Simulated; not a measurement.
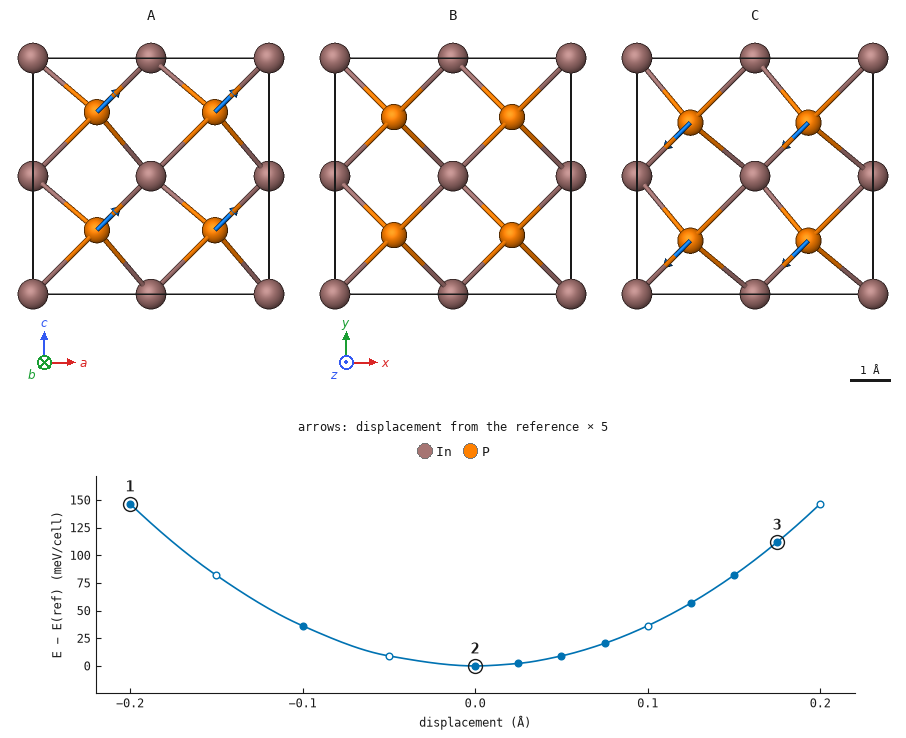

Energy scan for a crystal of InP (F-43m), in which the whole P sublattice is shifted rigidly, along Cartesian [1 1 0], all else fixed. The frames are shuffled; the numbered points of the plot belong to them. Hollow markers are points alike by symmetry, not computed again. Style: ball-and-stick. Shown: the conventional cell (4 times the calculation's cell), along the b axis. Blue arrows: displacements from the reference. Lengths and directions refer to the drawn axes.

Computed with an electronic-structure code, DFT PBE, scalar-relativistic, plane waves, PAW. (plane-wave cutoff 420 eV; k-point mesh 10 × 10 × 10; occupations gaussian; smearing width 0.05 eV; no spin polarisation). Energies (free energies at the smearing named) are counted from the relaxed crystal.

Question: Match the frames to the points.

Answer: Point 1 is frame C (the displacement −0.20 Å, 146.6 meV/cell); 2 is frame B (the displacement 0.00 Å, 0.0 meV/cell); 3 is frame A (the displacement 0.175 Å, 111.9 meV/cell). Of the computed points the lowest is at the displacement 0.00 Å, 0.0 meV/cell. A fit over the points gives a curvature at zero of about 7.2 eV/Å² per cell. The well is symmetric. At the highest point the shortest interatomic distance is 2.42 Å, against 2.58 Å in the reference. The distortion takes the space group from F-43m to Cm.

Cost: 9 of the runs behind this (PBE single point; inputs of 2 atoms) needed 2.6 to 11 s of wall time each (median 8.2 s), on 1 to 2 threads of Arm Neoverse V1 or Intel Xeon 6975P-C (Granite Rapids). Launch command of the longest: `dft run input.yaml --threads 1 --pin off --max-ram 2560MiB --backend cpu --events-out ev --progress --plain --runs-dir out`. The hosts were shared, so the times are rough. The program was a development build.
